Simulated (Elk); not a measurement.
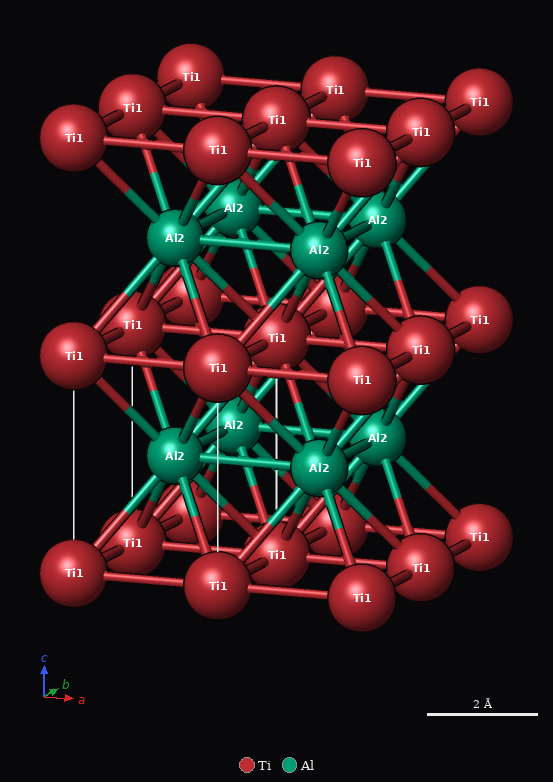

Fig. 1: The structure as given in the input (ball-and-stick view of the cell of the calculation, repeated 2 × 2 × 2, seen slightly off an axis; atoms are numbered from 1 in the order of the input). Near neighbours in the crystal (not all of them lie inside the picture): Ti has 8 Al at 2.85 Å and 4 Ti at 2.84 Å; Al has 4 Al at 2.84 Å and 8 Ti at 2.85 Å.

# Run report: TiAl, field-gradient calculation (part 1 of 2)

The run: field-gradient calculation of TiAl (2 atoms in the cell). Method and program: DFT, PBE, all-electron APW+lo, Dirac cores, scalar-relativistic bands, no spin polarisation (Elk 11.2.3 (patched build)).

The structure derives from an entry of the Crystallography Open Database. The run did not end well. It belongs to a series of runs on one base structure; here: linear mixing, beta0 = 0.8.

## Input (elk.in)
```
tasks
  0
  110
  115

xctype
  20

rgkmax
  8.0

gmaxvr
  16.0

lmaxapw
  10

lmaxo
  7

lmaxi
  3

nrmtscf
  2.0

nempty
  8

epspot
  1e-06

epsengy
  1e-05

maxscl
  60

hmaxvr
  6.0

lradstp
  4

swidth
  0.002

mixtype
  0

beta0
  0.8

tforce
  .true.

sppath
  './'

avec
  5.36171993340 0.00000000000 0.00000000000
  0.00000000000 5.36171993340 0.00000000000
  0.00000000000 0.00000000000 7.67058731247

atoms
  2
  'Ti.in'
  1
  0.000000000000 0.000000000000 0.000000000000   0.000 0.000 0.000
  'Al.in'
  1
  0.500000000000 0.500000000000 0.500000000000   0.000 0.000 0.000

ngridk
  12 12 8
```

## Standard output
```
┌─────────────────────────────────┐
│ Elk code version 11.2.3 started │
└─────────────────────────────────┘

┌──────────────────┐
│ Current task : 0 │
└──────────────────┘

Warning(linengy): could not find 2 linearisation energies in s.c. loop 7

Warning(linengy): could not find 3 linearisation energies in s.c. loop 8

Warning(linengy): could not find 2 linearisation energies in s.c. loop 10

Warning(linengy): could not find 2 linearisation energies in s.c. loop 11

Warning(linengy): could not find 2 linearisation energies in s.c. loop 13

Warning(linengy): could not find 2 linearisation energies in s.c. loop 14

Warning(linengy): could not find 2 linearisation energies in s.c. loop 16

Warning(linengy): could not find 2 linearisation energies in s.c. loop 17

Warning(linengy): could not find 2 linearisation energies in s.c. loop 19

Warning(linengy): could not find 2 linearisation energies in s.c. loop 20

Warning(linengy): could not find 2 linearisation energies in s.c. loop 22

Warning(linengy): could not find 2 linearisation energies in s.c. loop 23

Warning(linengy): could not find 2 linearisation energies in s.c. loop 25

Warning(linengy): could not find 2 linearisation energies in s.c. loop 26

Warning(linengy): could not find 2 linearisation energies in s.c. loop 28

Warning(linengy): could not find 2 linearisation energies in s.c. loop 29

Warning(linengy): could not find 2 linearisation energies in s.c. loop 31

Warning(linengy): could not find 2 linearisation energies in s.c. loop 32

Warning(linengy): could not find 2 linearisation energies in s.c. loop 34

Warning(linengy): could not find 2 linearisation energies in s.c. loop 35

Warning(linengy): could not find 2 linearisation energies in s.c. loop 37

Warning(linengy): could not find 2 linearisation energies in s.c. loop 38

Warning(linengy): could not find 2 linearisation energies in s.c. loop 40

Warning(linengy): could not find 2 linearisation energies in s.c. loop 41

Warning(linengy): could not find 2 linearisation energies in s.c. loop 43

Warning(linengy): could not find 2 linearisation energies in s.c. loop 44

Warning(linengy): could not find 2 linearisation energies in s.c. loop 46

Warning(linengy): could not find 2 linearisation energies in s.c. loop 47

Warning(linengy): could not find 2 linearisation energies in s.c. loop 49

Warning(linengy): could not find 2 linearisation energies in s.c. loop 50

Warning(linengy): could not find 2 linearisation energies in s.c. loop 52

Warning(linengy): could not find 2 linearisation energies in s.c. loop 53

Warning(linengy): could not find 2 linearisation energies in s.c. loop 55

Warning(linengy): could not find 2 linearisation energies in s.c. loop 56

Warning(linengy): could not find 2 linearisation energies in s.c. loop 58

Warning(linengy): could not find 2 linearisation energies in s.c. loop 59

Warning(gndstate): failed to reach self-consistency after 60 loops

Warning(gndstate): core states of species 2 leak from the muffin-tin :   0.3122892332E-03

Warning(wrtlin): forces by the species files' one radial function for each l
 from d on can be 45 meV/Angstrom off; nxlo 2 with lorbcnd mends it

Warning(wrtlin): the occupied levels lie far from the species files' linearisation
 energy, as in boxes, molecules and slabs, so that totals stand high :    1.197213372
 autolinengy with lorbcnd and nxlo 2 mends most of it

Warning(gndstate): deep shells out of the core aren't found, electrons there and wanted :   4.00000       6.00000
 look at their local orbitals' energies (species file)

Warning(gndstate): forces or DFT+U at lmaxo under 8 : 7
 silicon's forces are 2 per cent off at 6: type lmaxo 8 and lmaxapw 10

Warning(gndstate): forces can be off the total's slope: 2 to 8 per cent in diamond at rgkmax 7
 and under, 4e-4 Ha/bohr in iron by PBE: check them with a larger rgkmax

┌────────────────────┐
│ Current task : 110 │
└────────────────────┘

Warning(linengy): could not find 2 linearisation energies in s.c. loop 1

Warning(rhonorm): total charge density incorrect for s.c. loop 1
 Calculated :    36.32253850
 Required   :    35.00000000

Info(mossbauer):
 Mossbauer parameters written to MOSSBAUER.OUT

┌────────────────────┐
│ Current task : 115 │
└────────────────────┘

Info(writeefg): electric field gradient written to EFG.OUT

┌──────────────────┐
│ Elk code stopped │
└──────────────────┘
```

## INFO.OUT (set-up, first and last loops)
```
┌─────────────────────────┐
│ Elk code version 11.2.3 │
└─────────────────────────┘

All units are atomic (Hartree, Bohr, etc.)

┌─────────────────────────────────────────────────┐
│ Ground-state run starting from atomic densities │
└─────────────────────────────────────────────────┘

Lattice vectors :
   5.361719933       0.000000000       0.000000000
   0.000000000       5.361719933       0.000000000
   0.000000000       0.000000000       7.670587312

Reciprocal lattice vectors :
   1.171860035       0.000000000       0.000000000
   0.000000000       1.171860035       0.000000000
   0.000000000       0.000000000      0.8191270174

Unit cell volume      :    220.5143558
Brillouin zone volume :    1.124871043

Muffin-tin inner radius fraction :   0.1000000000E-01

Nuclei treated as point charges

Species : 1 (Ti)
 parameters loaded from : Ti.in
 name : titanium
 nuclear charge    :   -22.00000000
 electronic charge :    22.00000000
 atomic mass :    87256.20317
 muffin-tin radius :    2.400000000
 number of radial points in muffin-tin :    997
 inner part over the whole radius :   0.9757830607E-02
 number on inner part of muffin-tin    :    713
 approximate nuclear radius :   0.6805665174E-04
 number of mesh points to nuclear radius :    355
 atomic positions (lattice), magnetic fields (Cartesian) :
  1 :   0.00000000  0.00000000  0.00000000    0.00000000  0.00000000  0.00000000

Species : 2 (Al)
 parameters loaded from : Al.in
 name : aluminium
 nuclear charge    :   -13.00000000
 electronic charge :    13.00000000
 atomic mass :    49184.33496
 muffin-tin radius :    2.200000000
 number of radial points in muffin-tin :    797
 inner part over the whole radius :   0.9752617646E-02
 number on inner part of muffin-tin    :    565
 approximate nuclear radius :   0.5839653600E-04
 number of mesh points to nuclear radius :    269
 atomic positions (lattice), magnetic fields (Cartesian) :
  1 :   0.50000000  0.50000000  0.50000000    0.00000000  0.00000000  0.00000000

Total number of atoms per unit cell :    2
Total muffin-tin volume :    102.5080739
 ratio of muffin-tin to unit cell volume :   0.4648589590

Spin treatment :
 spin-unpolarised

Number of Bravais lattice symmetries :   16
Number of crystal symmetries         :   16
Crystal has inversion symmetry
Real symmetric eigensolver will be used

k-point grid :     12    12     8
k-point offset :    0.000000000       0.000000000       0.000000000
k-point set is reduced with full crystal symmetry group
Total number of k-points :      140

Muffin-tin radius times maximum |G+k| :    8.000000000
 using average radius
Maximum |G+k| for APW functions       :    3.478260870
Maximum (1/2)|G+k|²                   :    6.049149338
Maximum |G| for potential and density :    16.00000000
Constant for pseudocharge density :   10
 order of it for each species :   17  17
 order of it for pair densities of each species (exact exchange by exxq0 0: 18) :   14  12
Radial integration step length :    4

G-vector grid sizes :     28    28    40
Number of G-vectors :    15327

Maximum angular momentum used for
 APW functions            :   10
 outer part of muffin-tin :    7
 inner part of muffin-tin :    3

Total nuclear charge    :   -35.00000000
Total core charge       :    14.00000000
Total valence charge    :    21.00000000
Total excess charge     :    0.000000000
Total electronic charge :    35.00000000

Effective Wigner radius, rₛ :    1.145759336

Number of empty states         :     16
Total number of valence states :     27
Total number of core states    :     14

Third-order local-orbitals added for an l without core states : T
Total number of local-orbitals :     28

Exchange-correlation functional :     20     0     0
 Perdew-Burke-Ernzerhof, Phys. Rev. Lett. 77, 3865 (1996)
 gradient requirement :    1
 generalised gradient approximation (GGA)

Smearing type :    3
 Fermi-Dirac
Smearing width :   0.2000000000E-02
Effective electronic temperature (K) :    631.5500496

Mixing type :    0
 Linear mixing

Kohn-Sham potential initialised from atomic data

┌──────────────────────────────┐
│ Self-consistent loop started │
└──────────────────────────────┘

┌─────────────────┐
│ Loop number : 1 │
└─────────────────┘

Energies :
 Fermi                       :     0.21419611653657
 sum of occupied eigenvalues :     -629.19289569749
 electron kinetic            :      1104.0861283110
 core electron kinetic       :      974.74349023118
 Coulomb                     :     -2140.2263549491
 Coulomb potential           :     -1654.6888211253
 nuclear-nuclear             :     -190.40399548640
 electron-nuclear            :     -2250.3913775708
 Hartree                     :      300.56901810804
 Madelung                    :     -1312.8819443865
 xc potential                :     -78.590202883151
 exchange                    :     -59.270572823578
 correlation                 :     -1.4760405274515
 electron entropic           :    -0.50419782746462E-03
 total energy                :     -1096.8873441870

Density of states at Fermi energy :    36.87471570
 (states/Hartree/unit cell)

Estimated indirect band gap :   0.4724484847E-03
 from k-point 48 to k-point 94
Estimated direct band gap   :   0.1004020470E-01
 at k-point 27

Charges :
 core                        :    14.00000000
 valence                     :    21.00000000
 interstitial                :    3.454435011
 muffin-tins (core leakage)
  species : 1 (Ti)
   atom 1                    :    20.26018314     ( -0.2583530261E-06)
  species : 2 (Al)
   atom 1                    :    11.28538185     (  0.4954149941E-03)
 total in muffin-tins        :    31.54556499
 total calculated charge     :    34.99941673
 total charge                :    35.00000000
 error                       :   0.5832666125E-03

┌─────────────────┐
│ Loop number : 2 │
└─────────────────┘

Energies :
 Fermi                       :     0.25148379050637
 sum of occupied eigenvalues :     -629.04869474071
 electron kinetic            :      1103.2652053534
 core electron kinetic       :      971.59057954974
 Coulomb                     :     -2142.9369230217
 Coulomb potential           :     -1652.2494946828
 nuclear-nuclear             :     -190.40399548640
 electron-nuclear            :     -2258.3256060943
 Hartree                     :      305.79267855896
 Madelung                    :     -1316.8121756804
 xc potential                :     -80.064405411301
 exchange                    :     -59.593475981495
 correlation                 :     -1.4760827314208
 electron entropic           :    -0.72710491786460E-03
 total energy                :     -1100.7420034862

Density of states at Fermi energy :    54.73486153
 (states/Hartree/unit cell)

Estimated indirect band gap :   0.4031549684E-03
 from k-point 36 to k-point 2
Estimated direct band gap   :   0.8717356909E-02
 at k-point 27
```

Timing: the Elk run behind this (2 atoms in its input) lasted 3.6 min of wall time on one thread (processor not recorded).
